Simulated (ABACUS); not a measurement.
# Run report: CdSe, band-structure run (part 2 of 2)

The same run, continued: CdSe (P6₃mc, 4 atoms in the cell); Kohn-Sham DFT of a periodic cell, PBEsol, SG15 ONCV 1.2 PBE, no spin polarisation (ABACUS 3.10.1); cutoff 1401.39 eV, fermi-dirac of 0.05 eV. The structure derives from an entry of the Crystallography Open Database. It belongs to a series of runs on one base structure; here: bands on the converged density.

Geometry of the input (Å; fractional positions):
```
4.3000  0.0000  0.0000
-2.1500  3.7239  0.0000
0.0000  0.0000  7.0200
Cd 0.6667  0.3333  0.5000
Cd 0.3333  0.6667  0.0000
Se 0.6667  0.3333  0.8850
Se 0.3333  0.6667  0.3850
```

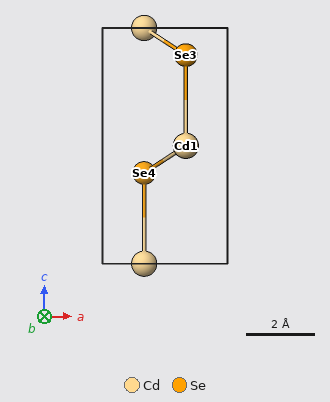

**Figure 1.** The structure (ball-and-stick view of the cell of the calculation, along the b axis; atoms are numbered from 1 in the order of the input).

Log, continued:
```
----------------------------------------------------------
     Energy           Rydberg                 eV
----------------------------------------------------------
 E_KohnSham     -659.0774777682      -8967.2091211158
 E_KS(sigma->0) -659.0774647991      -8967.2089446622
 E_Harris       -659.0774777682      -8967.2091211158
 E_band         -74.4470722861       -1012.9043825091
 E_one_elec     -438.0980398532      -5960.6296246347
 E_Hartree      223.1481470063       3036.0862974277
 E_xc           -63.1116918533       -858.6786196248
 E_Ewald        -381.0158671298      -5183.9868213768
 E_entropy(-TS) -0.0000259382        -0.0003529071
 E_descf        0.0000000000         0.0000000000
 E_exx          0.0000000000         0.0000000000
 E_Fermi        0.5483748308         7.4610223391
----------------------------------------------------------

 charge density convergence is achieved
 final etot is -8967.2091211 eV
 EFERMI = 7.4610223391 eV

 STATE ENERGY(eV) AND OCCUPATIONS    NSPIN == 1
 1/24 kpoint (Cartesian) = 0.0000 0.0000 0.0000 (13345 pws)
       1       -94.5771      0.0215054
       2       -94.5771      0.0215054
       3       -55.5303      0.0215054
       4       -55.5303      0.0215054
       5       -55.5302      0.0215054
       6       -55.5302      0.0215054
       7       -55.5205      0.0215054
       8       -55.5201      0.0215054
       9       -5.47569      0.0215054
      10       -5.09407      0.0215054
      11      -0.762904      0.0215054
      12      -0.762904      0.0215054
      13      -0.707447      0.0215054
      14      -0.707447      0.0215054
      15      -0.686893      0.0215054
      16      -0.384591      0.0215054
      17      -0.384591      0.0215054
      18      -0.316249      0.0215054
      19      -0.316249      0.0215054
      20     -0.0337635      0.0215054
      21        2.80736      0.0215054
      22        6.40747      0.0215054
      23        6.40747      0.0215054
      24        7.13356      0.0214746
      25        7.14549      0.0214664
      26        7.14549      0.0214664
      27        7.68248    0.000253402
      28        9.10474    1.13607e-16
      29        12.8773    1.93754e-49
      30        12.8773    1.93754e-49
      31        13.1336    1.15201e-51
      32        14.0083    2.90869e-59
      33        14.0083    2.90869e-59
      34        14.7135    2.17800e-65
      35        16.3078    3.09117e-79
      36        16.4451    1.98553e-80
      37        16.4451    1.98553e-80
      38        17.3095    6.16268e-88

 2/24 kpoint (Cartesian) = 0.011628 0.0067134 0.0000 (13347 pws)
       1       -94.5771      0.0215054
       2       -94.5771      0.0215054
       3       -55.5303      0.0215054
       4       -55.5303      0.0215054
       5       -55.5302      0.0215054
       6       -55.5302      0.0215054
       7       -55.5205      0.0215054
       8       -55.5201      0.0215054
       9       -5.46728      0.0215054
      10       -5.08986      0.0215054
      11      -0.759282      0.0215054
      12      -0.758180      0.0215054
      13      -0.703441      0.0215054
      14      -0.703051      0.0215054
      15      -0.683361      0.0215054
      16      -0.386148      0.0215054
      17      -0.384989      0.0215054
      18      -0.319556      0.0215054
      19      -0.315718      0.0215054
      20     -0.0291681      0.0215054
      21        2.82373      0.0215054
      22        6.26221      0.0215054
      23        6.37128      0.0215054
      24        6.81195      0.0215053
      25        7.12384      0.0214801
      26        7.12633      0.0214788
      27        7.99651    4.80144e-07
      28        9.24981    6.24216e-18
      29        12.7696    1.67055e-48
      30        12.9244    7.56079e-50
      31        13.1804    4.51776e-52
      32        13.9388    1.16819e-58
      33        14.0720    8.13375e-60
      34        14.6592    6.45149e-65
      35        16.0666    3.85089e-77
      36        16.3749    8.07743e-80
      37        16.6383    4.16456e-82
      38        17.5071        0.00000

 3/24 kpoint (Cartesian) = 0.023256 0.013427 0.0000 (13351 pws)
       1       -94.5771      0.0215054
       2       -94.5771      0.0215054
       3       -55.5303      0.0215054
       4       -55.5303      0.0215054
       5       -55.5303      0.0215054
       6       -55.5302      0.0215054
       7       -55.5205      0.0215054
       8       -55.5201      0.0215054
       9       -5.44270      0.0215054
      10       -5.07776      0.0215054
      11      -0.748873      0.0215054
      12      -0.743768      0.0215054
      13      -0.691934      0.0215054
      14      -0.690245      0.0215054
      15      -0.672318      0.0215054
      16      -0.390684      0.0215054
      17      -0.385874      0.0215054
      18      -0.328414      0.0215054
      19      -0.314225      0.0215054
      20     -0.0161978      0.0215054
      21        2.87119      0.0215054
      22        5.90066      0.0215054
      23        6.26987      0.0215054
      24        6.32102      0.0215054
      25        7.06062      0.0214982
      26        7.07207      0.0214964
      27        8.46153    4.38819e-11
      28        9.59964    5.71154e-21
      29        12.5373    1.74033e-46
      30        13.0560    5.43045e-51
      31        13.2731    7.06918e-53
      32        13.7916    2.21565e-57
      33        14.2571    2.00851e-61
      34        14.5094    1.29116e-63
      35        15.6729    1.01186e-73
      36        16.2334    1.37027e-78
      37        17.1516    1.45067e-86
      38        17.6721        0.00000

 4/24 kpoint (Cartesian) = 0.034884 0.020140 0.0000 (13365 pws)
       1       -94.5771      0.0215054
       2       -94.5771      0.0215054
       3       -55.5303      0.0215054
       4       -55.5303      0.0215054
       5       -55.5303      0.0215054
       6       -55.5302      0.0215054
       7       -55.5204      0.0215054
       8       -55.5201      0.0215054
       9       -5.40380      0.0215054
      10       -5.05930      0.0215054
      11      -0.733006      0.0215054
      12      -0.720145      0.0215054
      13      -0.673282      0.0215054
      14      -0.670173      0.0215054
      15      -0.652739      0.0215054
      16      -0.397746      0.0215054
      17      -0.386426      0.0215054
      18      -0.340248      0.0215054
      19      -0.311998      0.0215054
      20     0.00326129      0.0215054
      21        2.94412      0.0215054
      22        5.44467      0.0215054
      23        5.82586      0.0215054
      24        6.12103      0.0215054
      25        6.96197      0.0215044
      26        6.98066      0.0215039
      27        8.90920    5.67368e-15
      28        10.0003    1.89070e-24
      29        12.3145    1.50001e-44
      30        13.2433    1.28256e-52
      31        13.2550    1.01540e-52
      32        13.7885    2.35983e-57
      33        14.3021    8.16320e-62
      34        14.5469    6.09526e-64
      35        15.3546    5.88450e-71
      36        16.1289    1.10800e-77
      37        17.5900        0.00000
      38        17.9455        0.00000

 5/24 kpoint (Cartesian) = 0.046512 0.026854 0.0000 (13361 pws)
       1       -94.5771      0.0215054
       2       -94.5771      0.0215054
       3       -55.5304      0.0215054
       4       -55.5303      0.0215054
       5       -55.5303      0.0215054
       6       -55.5302      0.0215054
       7       -55.5204      0.0215054
       8       -55.5202      0.0215054
       9       -5.35362      0.0215054
      10       -5.03683      0.0215054
      11      -0.713754      0.0215054
      12      -0.693006      0.0215054
      13      -0.644710      0.0215054
      14      -0.642363      0.0215054
      15      -0.624796      0.0215054
      16      -0.406444      0.0215054
      17      -0.385581      0.0215054
      18      -0.352054      0.0215054
      19      -0.309255      0.0215054
      20      0.0271078      0.0215054
      21        3.03036      0.0215054
      22        4.97835      0.0215054
      23        5.34889      0.0215054
      24        5.94600      0.0215054
      25        6.83870      0.0215053
      26        6.85138      0.0215053
      27        9.31052    1.85341e-18
      28        10.3111    3.77317e-27
      29        12.2022    1.41659e-43
      30        13.0706    4.05715e-51
      31        13.4386    2.58120e-54
      32        14.0377    1.61369e-59
      33        14.1232    2.92287e-60
      34        14.9188    3.58662e-67
      35        15.1452    3.87800e-69
      36        16.1439    8.20010e-78
      37        17.4855        0.00000
      38        18.6851        0.00000

 6/24 kpoint (Cartesian) = 0.058140 0.033567 0.0000 (13379 pws)
       1       -94.5771      0.0215054
       2       -94.5771      0.0215054
       3       -55.5304      0.0215054
       4       -55.5304      0.0215054
       5       -55.5303      0.0215054
       6       -55.5303      0.0215054
       7       -55.5204      0.0215054
       8       -55.5202      0.0215054
       9       -5.29616      0.0215054
      10       -5.01329      0.0215054
      11      -0.693638      0.0215054
      12      -0.671888      0.0215054
      13      -0.616361      0.0215054
      14      -0.591466      0.0215054
      15      -0.589979      0.0215054
      16      -0.415423      0.0215054
      17      -0.382370      0.0215054
      18      -0.360566      0.0215054
      19      -0.306145      0.0215054
      20      0.0530140      0.0215054
      21        3.10529      0.0215054
      22        4.55477      0.0215054
      23        4.91201      0.0215054
      24        5.76470      0.0215054
      25        6.68618      0.0215054
      26        6.70448      0.0215054
      27        9.64676    2.22563e-21
      28        10.4467    2.50591e-28
      29        12.2039    1.36834e-43
      30        12.8910    1.47298e-49
      31        13.5890    1.27452e-55
      32        14.0946    5.17556e-60
      33        14.3936    1.30893e-62
      34        15.0312    3.79104e-68
      35        15.3502    6.42850e-71
      36        16.3366    1.74025e-79
      37        17.2949    8.25166e-88
      38        18.9191        0.00000

[... levels at 18 further k points ...]

 --------------------------------------------
 !FINAL_ETOT_IS -8967.209121115791 eV
 --------------------------------------------

 Output bands in file: OUT.CdSe/BANDS_1.dat
```

Standard output:
```
ABACUS v3.10.1

               Atomic-orbital Based Ab-initio Computation at UStc

 dft_functional readin is: pbesol
 dft_functional in pseudopot file is: PBE
 Please make sure this is what you need
 dft_functional readin is: pbesol
 dft_functional in pseudopot file is: PBE
 Please make sure this is what you need

%%%%%%%%%%%%%%%%%%%%%%%%%%%%%%%%%%%%%%%%%%%%%%%%%%%%%%%%%%%%%%%%%%%%%%%%%%%%%%%%%%%%%%%%%%%%%%%%%%%%%%%%%
 Warning: the number of valence electrons in pseudopotential > 12 for Cd: [Kr] 4d10 5s2
 Pseudopotentials with additional electrons can yield (more) accurate outcomes, but may be less efficient.
 If you're confident that your chosen pseudopotential is appropriate, you can safely ignore this warning.
%%%%%%%%%%%%%%%%%%%%%%%%%%%%%%%%%%%%%%%%%%%%%%%%%%%%%%%%%%%%%%%%%%%%%%%%%%%%%%%%%%%%%%%%%%%%%%%%%%%%%%%%%

 UNIFORM GRID DIM        : 54 * 54 * 90
 UNIFORM GRID DIM(BIG)   : 54 * 54 * 90
 ---------------------------------------------------------
 ---------------------------------------------------------
 SPIN    KPOINTS         PROCESSORS  THREADS
 1       93              4           4
 ---------------------------------------------------------
 Use plane wave basis
 ---------------------------------------------------------
 ELEMENT NATOM       XC
 Cd      2
 Se      2
 ---------------------------------------------------------
 Initial plane wave basis and FFT box
 ---------------------------------------------------------
 -------------------------------------------
 NONSELF-CONSISTENT :
 -------------------------------------------
 START CHARGE      : file
 ITER       ETOT/eV          EDIFF/eV         DRHO
 DA1     -8.96720912e+03   0.00000000e+00   0.0000e+00
```
